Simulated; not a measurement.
The structure in question:

```
Hf S O
1.0
     7.98740    0.00000    0.00000
     0.00000    7.98740    0.00000
     0.00000    0.00000    5.84608
Hf S O
8 8 8
Cartesian
  1.9969 0.0000 2.9230
  5.9906 0.0000 2.9230
  3.9937 5.9906 0.0000
  3.9937 1.9969 0.0000
  5.9906 3.9937 2.9230
  1.9969 3.9937 2.9230
  0.0000 1.9969 0.0000
  0.0000 5.9906 0.0000
  5.9906 1.9969 4.0655
  1.9969 1.9969 4.0655
  3.9937 3.9937 4.7037
  3.9937 0.0000 1.7806
  1.9969 5.9906 4.0655
  5.9906 5.9906 4.0655
  0.0000 0.0000 4.7037
  0.0000 3.9937 1.7806
  3.9937 0.0000 4.7037
  3.9937 3.9937 1.7806
  1.9969 1.9969 1.1424
  5.9906 1.9969 1.1424
  0.0000 3.9937 4.7037
  0.0000 0.0000 1.7806
  5.9906 5.9906 1.1424
  1.9969 5.9906 1.1424
```

Before looking at a picture, describe the arrangement of atoms.

The material is HfSO. Space group Cmm2 (No. 35), lattice base-centred orthorhombic. The cell holds 24 atoms (8 Hf, 8 S, 8 O), Z = 8. Hf bonds to four S and four O in a distorted cubic arrangement (2.30 to 2.68 Å to S, 2.30 to 2.68 Å to O). About every S there are four Hf in a distorted tetrahedral arrangement at 2.30 to 2.68 Å. About every O there are four Hf in a distorted tetrahedral arrangement at 2.30 to 2.68 Å. The bonds build a three-dimensional framework.

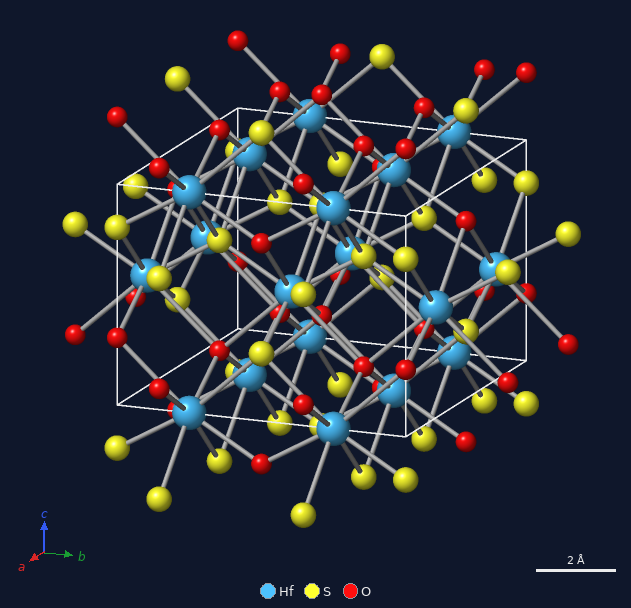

View slightly off an axis, drawn as a ball-and-stick model. Lines trace the edges of the conventional unit cell. A few atoms beyond the faces are included. Colours: hafnium blue, sulfur yellow, oxygen red.

The cell started as a structure listed in the Materials Project, with elements exchanged, so it need not be a known form of the compound. Earlier steps of the study may have refined or changed the cell and positions. It was set up as input for a calculation with the program.

The PBE cell relaxation behind this (12 atoms in its input) was stopped at its time limit after 1.8 min of wall time on 2 threads of Intel Xeon 6975P-C (Granite Rapids), with a peak memory of 0.93 GiB. Command: `dft run input.yaml --threads 2 --pin off --max-ram 5120MiB --backend cpu --events-out ev --progress --plain --runs-dir out`. The host was shared, and the program was a development build.
